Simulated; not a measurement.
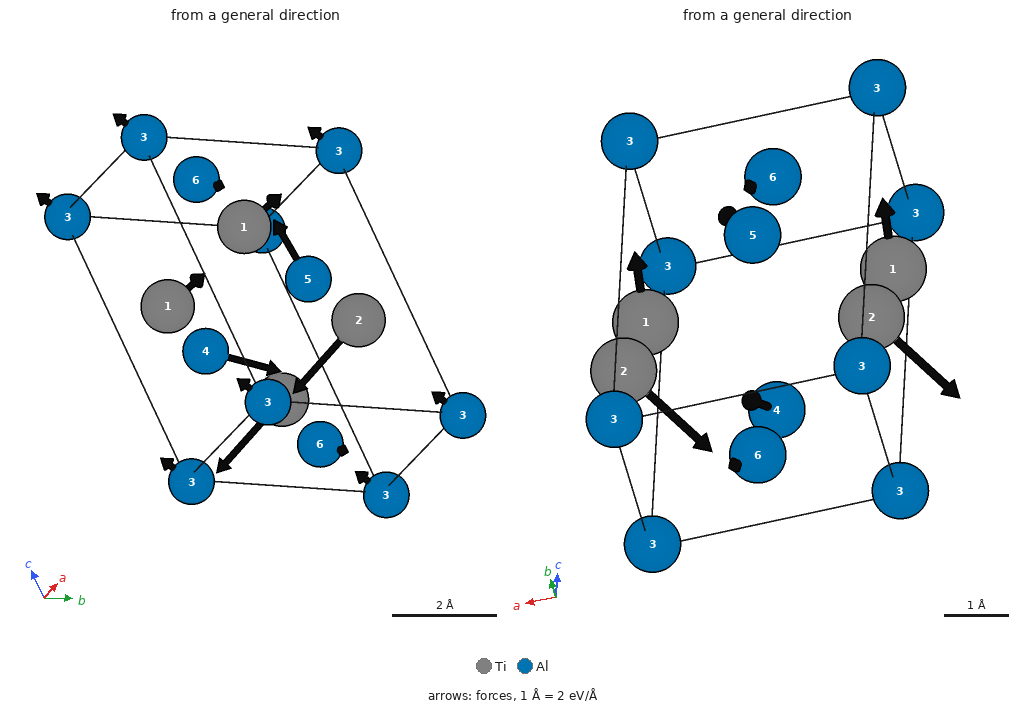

A spheres-only rendering, viewed from two general directions. The wireframe shows the cell (the run's own, in a reduced setting). The arrows are the computed forces on the atoms.

System: TiAl2. Level of theory and settings: unnamed code, DFT r2SCAN, scalar-relativistic, plane waves, PAW, a kinetic-energy cutoff of 500 eV, k-points about 0.20 Å⁻¹ apart, Gaussian smearing of 0.15 eV, no spin polarisation.

> Would an optimiser stop at this geometry?

No. The atoms still feel forces of up to about 2.9 eV/Å, far above a usual threshold of 0.01 to 0.03 eV/Å.

> Where does the largest force act?

Ti2, about 2.9 eV/Å.

Origin of the cell: a structure as deposited in the Crystallography Open Database. The cell was then strained or its atoms displaced on purpose. An electronic-structure calculation with the program was run on it.

Cost: the r2SCAN single point behind this (6 atoms in its input) took 94 s on 2 threads of Intel Xeon Platinum 8259CL (Skylake/Cascade Lake), with a peak memory of 1.4 GiB. The host was shared with other jobs. The program was a development build.
